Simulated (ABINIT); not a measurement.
Geometry relaxation of TaN (part 2 of 2)

The same run, continued: TaN (Fm-3m, 2 atoms in the cell); Kohn-Sham DFT of a periodic cell, LDA, PseudoDojo NC SR LDA v0.4.1 standard, no spin polarisation (ABINIT 10.8.3); cutoff 1142.88 eV, 8×8×8 k-mesh, fermi-dirac of 0.05 eV. The structure derives from a Materials Project entry.

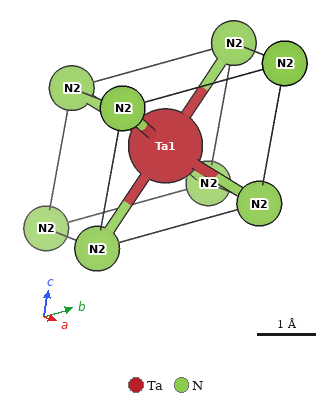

The geometry at step 2 of the log (ball-and-stick view of the cell of the calculation, seen slightly off an axis; atoms are numbered from 1 in the order of the input).

What the program printed, continued
```
     iter   Etot(hartree)      deltaE(h)  residm     vres2
 ETOT  1  -75.612168350051    -7.561E+01 1.173E-06 4.237E-02
 ETOT  2  -75.612171749068    -3.399E-06 1.105E-06 1.895E-03
 ETOT  3  -75.612171717945     3.112E-08 3.425E-07 2.574E-03
 ETOT  4  -75.612172078064    -3.601E-07 5.092E-07 6.462E-06
 ETOT  5  -75.612172078571    -5.074E-10 2.140E-07 6.849E-08
 ETOT  6  -75.612172078580    -9.379E-12 3.173E-07 1.628E-10
 ETOT  7  -75.612172078579     1.265E-12 1.470E-07 1.269E-12
 ETOT  8  -75.612172078579     2.274E-13 2.140E-07 1.173E-14

 At SCF step    8       vres2   =  1.17E-14 < tolvrs=  1.00E-12 =>converged.

 Cartesian components of stress tensor (hartree/bohr^3)
  sigma(1 1)=  1.54386560E-06  sigma(3 2)=  0.00000000E+00
  sigma(2 2)=  1.54386560E-06  sigma(3 1)=  0.00000000E+00
  sigma(3 3)=  1.54386560E-06  sigma(2 1)=  0.00000000E+00

--- !ResultsGS
iteration_state: {dtset: 1, itime: 3, icycle: 1, }
comment   : Summary of ground state results
lattice_vectors:
- [  0.0000000,   4.0989065,   4.0989065, ]
- [  4.0989065,   0.0000000,   4.0989065, ]
- [  4.0989065,   4.0989065,   0.0000000, ]
lattice_lengths: [   5.79673,    5.79673,    5.79673, ]
lattice_angles: [ 60.000,  60.000,  60.000, ] # degrees, (23, 13, 12)
lattice_volume:   1.3773174E+02
convergence: {deltae:  2.274E-13, res2:  1.173E-14, residm:  2.140E-07, diffor: null, }
etotal    :  -7.56121721E+01
entropy   :   0.00000000E+00
fermie    :   6.19066702E-01
cartesian_stress_tensor: # hartree/bohr^3
- [  1.54386560E-06,   0.00000000E+00,   0.00000000E+00, ]
- [  0.00000000E+00,   1.54386560E-06,   0.00000000E+00, ]
- [  0.00000000E+00,   0.00000000E+00,   1.54386560E-06, ]
pressure_GPa:  -4.5422E-02
xred      :
- [  5.0000E-01,   5.0000E-01,   5.0000E-01, Ta]
- [  0.0000E+00,   0.0000E+00,   0.0000E+00,  N]
cartesian_forces: # hartree/bohr
- [ -0.00000000E+00,  -0.00000000E+00,  -0.00000000E+00, ]
- [ -0.00000000E+00,  -0.00000000E+00,  -0.00000000E+00, ]
force_length_stats: {min:   0.00000000E+00, max:   0.00000000E+00, mean:   0.00000000E+00, }
...

 Integrated electronic density in atomic spheres:
 ------------------------------------------------
 Atom  Sphere_radius  Integrated_density
    1        2.00000          9.32926637
    2        2.00000          5.41673427

---OUTPUT-----------------------------------------------------------------------

 Cartesian coordinates (xcart) [bohr]
  4.09890651520396E+00  4.09890651520396E+00  4.09890651520396E+00
  0.00000000000000E+00  0.00000000000000E+00  0.00000000000000E+00
 Reduced coordinates (xred)
  5.00000000000000E-01  5.00000000000000E-01  5.00000000000000E-01
  0.00000000000000E+00  0.00000000000000E+00  0.00000000000000E+00
 Cartesian forces (fcart) [Ha/bohr]; max,rms= 0.00000E+00 0.00000E+00 (free atoms)
 -0.00000000000000E+00 -0.00000000000000E+00 -0.00000000000000E+00
 -0.00000000000000E+00 -0.00000000000000E+00 -0.00000000000000E+00
 Gradient of E wrt nuclear positions in reduced coordinates (gred)
  0.00000000000000E+00  0.00000000000000E+00  0.00000000000000E+00
  0.00000000000000E+00  0.00000000000000E+00  0.00000000000000E+00
 Scale of Primitive Cell (acell) [bohr]
  5.79672918470088E+00  5.79672918470088E+00  5.79672918470088E+00
 Real space primitive translations (rprimd) [bohr]
  0.00000000000000E+00  4.09890651520396E+00  4.09890651520396E+00
  4.09890651520396E+00  0.00000000000000E+00  4.09890651520396E+00
  4.09890651520396E+00  4.09890651520396E+00  0.00000000000000E+00
 Unitary Cell Volume (ucvol) [Bohr^3]=  1.37731740535298E+02
 Angles (23,13,12)= [degrees]
  6.00000000000000E+01  6.00000000000000E+01  6.00000000000000E+01
 Lengths [Bohr]
  5.79672918470088E+00  5.79672918470088E+00  5.79672918470088E+00
 Stress tensor in cartesian coordinates (strten) [Ha/bohr^3]
  1.54386559817615E-06  0.00000000000000E+00  0.00000000000000E+00
  0.00000000000000E+00  1.54386559817962E-06  0.00000000000000E+00
  0.00000000000000E+00  0.00000000000000E+00  1.54386559816228E-06
 Total energy (etotal) [Ha]= -7.56121720785790E+01

 Difference of energy with previous step (new-old):
           Absolute (Ha)=-1.86911E-06
           Relative     =-2.47197E-08

--- Iteration: ( 4/50) Internal Cycle: (1/1)
--------------------------------------------------------------------------------

---SELF-CONSISTENT-FIELD CONVERGENCE--------------------------------------------

--- !BeginCycle
iteration_state: {dtset: 1, itime: 4, icycle: 1, }
solver: {iscf: 7, nstep: 80, nline: 4, wfoptalg: 0, }
tolerances: {tolvrs: 1.00E-12, }
...

     iter   Etot(hartree)      deltaE(h)  residm     vres2
 ETOT  1  -75.612172069688    -7.561E+01 1.445E-07 2.456E-04
 ETOT  2  -75.612172089402    -1.971E-08 9.736E-08 1.091E-05
 ETOT  3  -75.612172089227     1.744E-10 4.939E-08 1.479E-05
 ETOT  4  -75.612172091295    -2.067E-09 6.833E-08 3.764E-08
 ETOT  5  -75.612172091298    -2.771E-12 3.422E-08 3.944E-10
 ETOT  6  -75.612172091297     9.237E-13 4.750E-08 9.331E-13

 At SCF step    6       vres2   =  9.33E-13 < tolvrs=  1.00E-12 =>converged.

 Cartesian components of stress tensor (hartree/bohr^3)
  sigma(1 1)=  2.68243387E-09  sigma(3 2)=  0.00000000E+00
  sigma(2 2)=  2.68243388E-09  sigma(3 1)=  0.00000000E+00
  sigma(3 3)=  2.68243388E-09  sigma(2 1)=  0.00000000E+00

--- !ResultsGS
iteration_state: {dtset: 1, itime: 4, icycle: 1, }
comment   : Summary of ground state results
lattice_vectors:
- [  0.0000000,   4.0987422,   4.0987422, ]
- [  4.0987422,   0.0000000,   4.0987422, ]
- [  4.0987422,   4.0987422,   0.0000000, ]
lattice_lengths: [   5.79650,    5.79650,    5.79650, ]
lattice_angles: [ 60.000,  60.000,  60.000, ] # degrees, (23, 13, 12)
lattice_volume:   1.3771518E+02
convergence: {deltae:  9.237E-13, res2:  9.331E-13, residm:  4.750E-08, diffor: null, }
etotal    :  -7.56121721E+01
entropy   :   0.00000000E+00
fermie    :   6.19148881E-01
cartesian_stress_tensor: # hartree/bohr^3
- [  2.68243387E-09,   0.00000000E+00,   0.00000000E+00, ]
- [  0.00000000E+00,   2.68243388E-09,   0.00000000E+00, ]
- [  0.00000000E+00,   0.00000000E+00,   2.68243388E-09, ]
pressure_GPa:  -7.8920E-05
xred      :
- [  5.0000E-01,   5.0000E-01,   5.0000E-01, Ta]
- [  0.0000E+00,   0.0000E+00,   0.0000E+00,  N]
cartesian_forces: # hartree/bohr
- [ -0.00000000E+00,  -0.00000000E+00,  -0.00000000E+00, ]
- [ -0.00000000E+00,  -0.00000000E+00,  -0.00000000E+00, ]
force_length_stats: {min:   0.00000000E+00, max:   0.00000000E+00, mean:   0.00000000E+00, }
...

 Integrated electronic density in atomic spheres:
 ------------------------------------------------
 Atom  Sphere_radius  Integrated_density
    1        2.00000          9.32908843
    2        2.00000          5.41670301

---OUTPUT-----------------------------------------------------------------------

 Cartesian coordinates (xcart) [bohr]
  4.09874220746223E+00  4.09874220746223E+00  4.09874220746223E+00
  0.00000000000000E+00  0.00000000000000E+00  0.00000000000000E+00
 Reduced coordinates (xred)
  5.00000000000000E-01  5.00000000000000E-01  5.00000000000000E-01
  0.00000000000000E+00  0.00000000000000E+00  0.00000000000000E+00
 Cartesian forces (fcart) [Ha/bohr]; max,rms= 0.00000E+00 0.00000E+00 (free atoms)
 -0.00000000000000E+00 -0.00000000000000E+00 -0.00000000000000E+00
 -0.00000000000000E+00 -0.00000000000000E+00 -0.00000000000000E+00
 Gradient of E wrt nuclear positions in reduced coordinates (gred)
  0.00000000000000E+00  0.00000000000000E+00  0.00000000000000E+00
  0.00000000000000E+00  0.00000000000000E+00  0.00000000000000E+00
 Scale of Primitive Cell (acell) [bohr]
  5.79649681846413E+00  5.79649681846413E+00  5.79649681846413E+00
 Real space primitive translations (rprimd) [bohr]
  0.00000000000000E+00  4.09874220746223E+00  4.09874220746223E+00
  4.09874220746223E+00  0.00000000000000E+00  4.09874220746223E+00
  4.09874220746223E+00  4.09874220746223E+00  0.00000000000000E+00
 Unitary Cell Volume (ucvol) [Bohr^3]=  1.37715177958896E+02
 Angles (23,13,12)= [degrees]
  6.00000000000000E+01  6.00000000000000E+01  6.00000000000000E+01
 Lengths [Bohr]
  5.79649681846413E+00  5.79649681846413E+00  5.79649681846413E+00
 Stress tensor in cartesian coordinates (strten) [Ha/bohr^3]
  2.68243387224754E-09  0.00000000000000E+00  0.00000000000000E+00
  0.00000000000000E+00  2.68243387918643E-09  0.00000000000000E+00
  0.00000000000000E+00  0.00000000000000E+00  2.68243388265588E-09
 Total energy (etotal) [Ha]= -7.56121720912967E+01

 Difference of energy with previous step (new-old):
           Absolute (Ha)=-1.27177E-08
           Relative     =-1.68197E-10

 At Broyd/MD step   4, gradients are converged :
  max grad (force/stress) = 2.6824E-07 < tolmxf= 2.0000E-05 ha/bohr (free atoms)

================================================================================

 ----iterations are completed or convergence reached----

 Mean square residual over all n,k,spin=   13.814E-11; max=  47.505E-09
 reduced coordinates (array xred) for    2 atoms
       0.500000000000      0.500000000000      0.500000000000
       0.000000000000      0.000000000000      0.000000000000
 rms dE/dt=  0.0000E+00; max dE/dt=  0.0000E+00; dE/dt below (all hartree)
    1       0.000000000000      0.000000000000      0.000000000000
    2       0.000000000000      0.000000000000      0.000000000000

 cartesian coordinates (angstrom) at end:
    1      2.16896096808382     2.16896096808382     2.16896096808382
    2      0.00000000000000     0.00000000000000     0.00000000000000

 cartesian forces (hartree/bohr) at end:
    1     -0.00000000000000    -0.00000000000000    -0.00000000000000
    2     -0.00000000000000    -0.00000000000000    -0.00000000000000
 frms,max,avg= 0.0000000E+00 0.0000000E+00   0.000E+00  0.000E+00  0.000E+00 h/b

 cartesian forces (eV/Angstrom) at end:
    1     -0.00000000000000    -0.00000000000000    -0.00000000000000
    2     -0.00000000000000    -0.00000000000000    -0.00000000000000
 frms,max,avg= 0.0000000E+00 0.0000000E+00   0.000E+00  0.000E+00  0.000E+00 e/A
 length scales=  5.796496818464  5.796496818464  5.796496818464 bohr
              =  3.067374017322  3.067374017322  3.067374017322 angstroms
 Fermi (or HOMO) energy (hartree) =   0.61915   Average Vxc (hartree)=  -0.53069
 Eigenvalues (hartree) for nkpt=  29  k points:
 kpt#   1, nband= 13, wtk=  0.00195, kpt=  0.0000  0.0000  0.0000 (reduced coord)
  -1.93367   -0.69144   -0.69144   -0.69144   -0.07911    0.47290    0.47290    0.47290
   0.53547    0.53547    0.53547    0.61888    0.61888
      occupation numbers for kpt#   1
   2.00000    2.00000    2.00000    2.00000    2.00000    2.00000    2.00000    2.00000
   2.00000    2.00000    2.00000    1.07277    1.07277
 prteigrs : prtvol=0 or 1, do not print more k-points.

--- !EnergyTerms
iteration_state     : {dtset: 1, itime: 4, icycle: 1, }
comment             : Components of total free energy in Hartree
kinetic             :  2.45315423242114E+01
hartree             :  7.26201984213101E+00
xc                  : -1.78511152914718E+01
Ewald energy        : -6.28929843118064E+01
psp_core            :  3.52387763706578E+00
local_psp           : -3.35614456542378E+01
non_local_psp       :  3.37616114987375E+00
internal            : -7.56119443042340E+01
'-kT*entropy'       : -2.27787062695042E-04
total_energy        : -7.56121720912967E+01
total_energy_eV     : -2.05751201967386E+03
band_energy         : -4.89860659606095E+00
...

 Cartesian components of stress tensor (hartree/bohr^3)
  sigma(1 1)=  2.68243387E-09  sigma(3 2)=  0.00000000E+00
  sigma(2 2)=  2.68243388E-09  sigma(3 1)=  0.00000000E+00
  sigma(3 3)=  2.68243388E-09  sigma(2 1)=  0.00000000E+00

-Cartesian components of stress tensor (GPa)         [Pressure= -7.8920E-05 GPa]
- sigma(1 1)=  7.89199292E-05  sigma(3 2)=  0.00000000E+00
- sigma(2 2)=  7.89199294E-05  sigma(3 1)=  0.00000000E+00
- sigma(3 3)=  7.89199295E-05  sigma(2 1)=  0.00000000E+00

== END DATASET(S) ==============================================================
================================================================================

 -outvars: echo values of variables after computation  --------
            acell      5.7964968185E+00  5.7964968185E+00  5.7964968185E+00 Bohr
           etotal     -7.5612172091E+01
            fcart     -0.0000000000E+00 -0.0000000000E+00 -0.0000000000E+00
                      -0.0000000000E+00 -0.0000000000E+00 -0.0000000000E+00
            rprim      0.0000000000E+00  7.0710678119E-01  7.0710678119E-01
                       7.0710678119E-01  0.0000000000E+00  7.0710678119E-01
                       7.0710678119E-01  7.0710678119E-01  0.0000000000E+00
           strten      2.6824338722E-09  2.6824338792E-09  2.6824338827E-09
                       0.0000000000E+00  0.0000000000E+00  0.0000000000E+00
           xangst      2.1689609681E+00  2.1689609681E+00  2.1689609681E+00
                       0.0000000000E+00  0.0000000000E+00  0.0000000000E+00
             xred      5.0000000000E-01  5.0000000000E-01  5.0000000000E-01
                       0.0000000000E+00  0.0000000000E+00  0.0000000000E+00
 Calculation completed.
```

Trajectory as extended XYZ (Å, eV, eV/Å), 4 frames, from step=0 to step=3
```
2
Lattice="0.0000 2.2113 2.2113 2.2113 0.0000 2.2113 2.2113 2.2113 0.0000" Properties=species:S:1:pos:R:3:forces:R:3 step=0 energy=-2057.43482
Ta    2.2113    2.2113    2.2113    0.0000   0.0000   0.0000
N     0.0000    0.0000    0.0000    0.0000   0.0000   0.0000
2
Lattice="0.0000 2.1679 2.1679 2.1679 0.0000 2.1679 2.1679 2.1679 0.0000" Properties=species:S:1:pos:R:3:forces:R:3 step=1 energy=-2057.51197
Ta    2.1679    2.1679    2.1679    0.0000   0.0000   0.0000
N     0.0000    0.0000    0.0000    0.0000   0.0000   0.0000
2
Lattice="0.0000 2.1690 2.1690 2.1690 0.0000 2.1690 2.1690 2.1690 0.0000" Properties=species:S:1:pos:R:3:forces:R:3 step=2 energy=-2057.51202
Ta    2.1690    2.1690    2.1690    0.0000   0.0000   0.0000
N     0.0000    0.0000    0.0000    0.0000   0.0000   0.0000
2
Lattice="0.0000 2.1690 2.1690 2.1690 0.0000 2.1690 2.1690 2.1690 0.0000" Properties=species:S:1:pos:R:3:forces:R:3 step=3 energy=-2057.51202
Ta    2.1690    2.1690    2.1690    0.0000   0.0000   0.0000
N     0.0000    0.0000    0.0000    0.0000   0.0000   0.0000
```

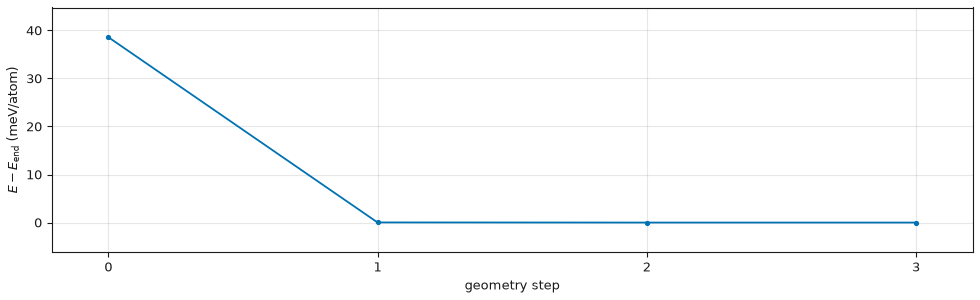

Progress of the relaxation, step by step (steps are counted from 0).

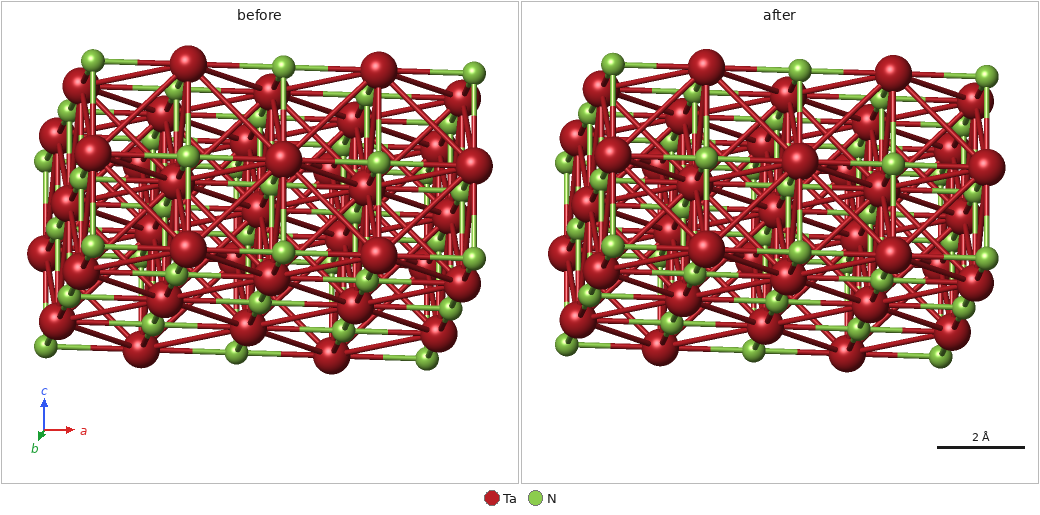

Before (left) and after (right) the relaxation, at one scale (ball-and-stick view of the cell 4 times as large as that of the calculation, set on its symmetry axes, repeated 2 × 2 × 1, seen at an oblique angle). The atoms keep their places relative to the cell (all moves are under 0.005 Å). The drawn cell changes as follows: a = b = c 4.423 → 4.338 Å (−1.9 %); the volume changes by −5.6 %. Among the contacts that change: Ta1–Ta1 3.127 → 3.067 Å, Ta1–N2 2.211 → 2.169 Å. The space group stays Fm-3m (No. 225). After 3 geometry steps the energy has fallen by 38.6 meV per atom. All forces vanish by symmetry, so only the cell relaxes. (Atoms are counted from 1 in the order of the input.)

The run was set up as follows.

The input
```
# Pseudopotentials
pp_dirpath "./"
pseudos "Ta.upf, N.upf"

# Structure
acell 3*1.0 Angstrom
rprim
     0.0000000000     2.2113230000     2.2113230000
     2.2113230000     0.0000000000     2.2113230000
     2.2113230000     2.2113230000     0.0000000000
ntypat 2
znucl 73 7
natom 2
typat 1 2
chkprim 0
chksymtnons 0
tolsym 1.0e-6
xred
            1/2            1/2            1/2
            0.0            0.0            0.0

# Plane-wave basis
ecut 42.0
ecutsm 0.5

# k points
kptopt 1
ngkpt 8 8 8
nshiftk 1
shiftk 0.0 0.0 0.0

# Exchange and correlation
ixc 7

# Bands and occupations
nband 13
occopt 3
tsmear 0.00183747

# SCF cycle
nstep 80
tolvrs 1.0e-12

# Output
iomode 3
prteig 0
prtebands 0
prtwf 0
prtden 0

# Relaxation
ionmov 2
optcell 2
ntime 50
tolmxf 2.0e-5
dilatmx 1.08
```

Command:
```bash
abinit run.abi > log 2>&1
```

Results in brief

- outcome: converged
- space group (tolerance 0.01 Å): Fm-3m (225)
- electrons treated: 18
- free energy: −2057.5120 eV
- Fermi energy: 16.848 eV
- gap on the k-point mesh: none (metallic)
- pressure: 0.00 GPa
- final volume: 20.41 Å³
- largest force (length of the vector) at the end: under 0.001 eV/Å
- final cell: a = 3.067 Å, b = 3.067 Å, c = 3.067 Å, α = 60.00°, β = 60.00°, γ = 60.00°
- hardware: 1 thread of AMD EPYC (Zen 3), 32 GiB of memory available, shared host

Remarks

Spin–orbit coupling is left out, which matters for Ta.
